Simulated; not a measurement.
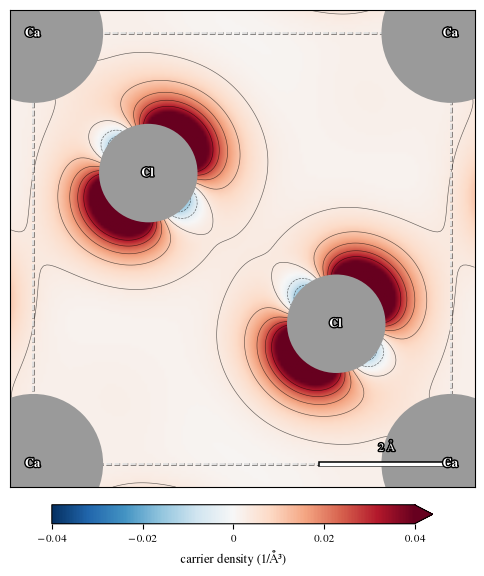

CaCl$_{2}$. Where the hole sits when 0.1 electron is taken from the 6-atom cell of the calculation (uniform compensating background, atoms fixed); the change of density for each carrier, counted positive where the carrier is: a map on the (001) plane of the conventional cell, with grey discs over the atomic cores. Cores are masked to 1.0 Å (Ca) and 0.7 Å (Cl).

Space group Pnnm.

Method: DFT PBE, scalar-relativistic, plane waves, PAW.

Core electrons are frozen (PAW), so the fields are smoothed inside the atomic spheres.

```
Ca Cl
1.0
     6.24000    0.00000    0.00000
     0.00000    6.43000    0.00000
     0.00000    0.00000    4.20000
Ca Cl
2 4
Cartesian
  0.0000 0.0000 0.0000
  3.1200 3.2150 2.1000
  1.7160 2.0897 0.0000
  4.5240 4.3403 0.0000
  4.8360 1.1252 2.1000
  1.4040 5.3047 2.1000
```

> Describe the change of density.

Summed over atomic cells sized by the Bader volumes, the hole divides as Cl about 95 % and Ca little; these cells fill 15 % (Ca) and 85 % (Cl) of the volume.
- Over the whole cell, outside the cores, it is densest at the edge of the masked core of Cl.
- The counter-flow of charge adds up to under 0.1 e for each carrier.
- These are shares of the net change, screening included; the states that take the carrier can be more concentrated.

Run times: 36 s (hole) and 38 s (base cell), on 2 threads of Arm Neoverse N1, with other jobs on the host.
